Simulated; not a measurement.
System: MoS$_{2}$, space group P2_1/m (No. 11), close to Cmcm, 6 atoms in the cell.

Space group P2_1/m (No. 11). a = 3.114 Å, b = 12.324 Å, c = 3.170 Å, α = 90.00°, β = 118.27°, γ = 90.00°
| atom | site | symmetry | x | y | z |
| --- | --- | --- | --- | --- | --- |
| Mo | 2e | m | 0.3333 | 0.2500 | 0.6667 |
| S | 4f | 1 | 0.3333 | 0.6230 | 0.6667 |

Computed with an electronic-structure code: PBEsol, built-in PAW, no spin polarisation, no spin-orbit coupling, 8×8×2 k mesh, 420 eV cutoff, Fermi-Dirac smearing of 0.05 eV.

What will the band structure look like? The path is Γ–Y–H–C–E–M1–A–X–H1|M–D–Z|Y–D.

A semiconductor. The gap along this path is 1.04 eV and indirect, from the valence-band top at Γ to the conduction-band bottom between Y and H; the smallest direct gap is 1.65 eV, between Y and H. Points of the k mesh off the path narrow it to 0.93 eV. At H the lowest conduction band lies only 0.01 eV higher. The top valence level at Γ is a single band, not degenerate (spin aside). The top valence band spans 1.7 eV and the lowest conduction band 0.9 eV. The direct gaps are 1.94 eV at Γ, 3.00 eV at D and 1.77 eV at M1.

Spin-orbit coupling is left out, which matters for Mo. The PAW data sets were made with another functional. The cell is under a strain of −4 % (shear). LDA, GGA and most meta-GGA functionals understate gaps. In reduced coordinates of the cell that was run, Y is (−0.5, 0.5, 0), H is (−0.666, 0.322, 0), C is (−0.5, 0, 0), E is (−0.5, 0, −0.5), M1 is (−0.334, −0.322, −0.5), A is (0, −0.5, −0.5), X is (0, −0.5, 0), H1 is (−0.334, −0.322, 0), M is (−0.666, 0.322, −0.5), D is (−0.5, 0.5, −0.5) and Z is (0, 0, −0.5).

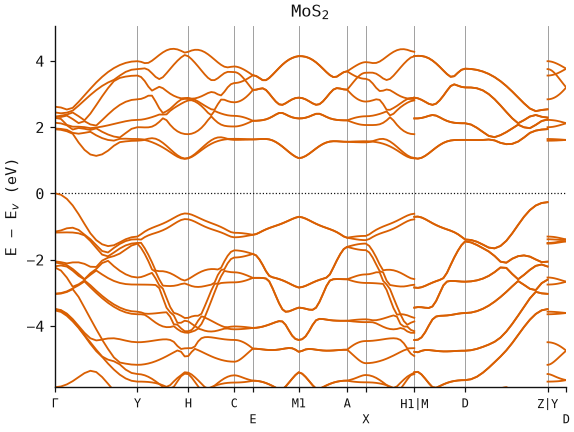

Band structure. Energies are counted from the top of the valence band.

The PBEsol band structure behind this (6 atoms in its input) took 40 s on 2 threads of Intel Xeon at 2.5 GHz (Skylake/Cascade Lake), with a peak memory of 0.6 GiB. Launch command: `dft run input.yaml --threads 2 --pin off --max-ram 5632MiB --backend cpu --events-out ev --progress --plain --runs-dir out`. The host was shared, and the program was a development build.
